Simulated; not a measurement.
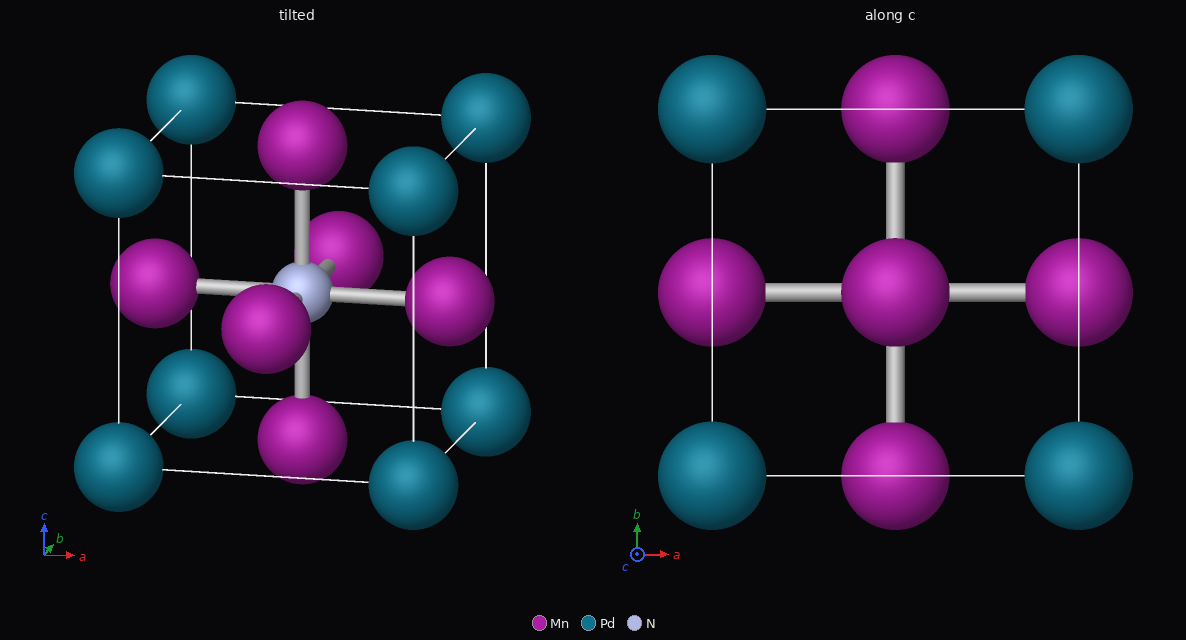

Ball-and-stick representation of a periodic structure, projected slightly off an axis and along the c axis. The frame is the conventional unit cell; atoms at its boundary are shown with their periodic copies.

### Formula?

Mn₃PdN. The cell holds 3 Mn, 1 Pd, 1 N, counting shared atoms by their share.

### What kind of lattice is this?

Primitive cubic.

### Give the space group.

Pm-3m (No. 221), with Mn on 3c, Pd on 1a and N on 1b.

### What is the name of this structure type?

Cubic antiperovskite.

### Which atoms are bonded to N?

Each N has six Mn in an octahedral arrangement.

Origin of the cell: a structure as deposited in the Crystallography Open Database. A relaxation with DFT PBE, scalar-relativistic, plane waves, PAW gave the geometry drawn.

Timing: the PBE cell relaxation behind this (5 atoms in its input) needed 2.9 min of wall time on one thread of Arm Neoverse V1, with a peak memory of 0.52 GiB. The host was shared, so the time is rough. The program was a development build.
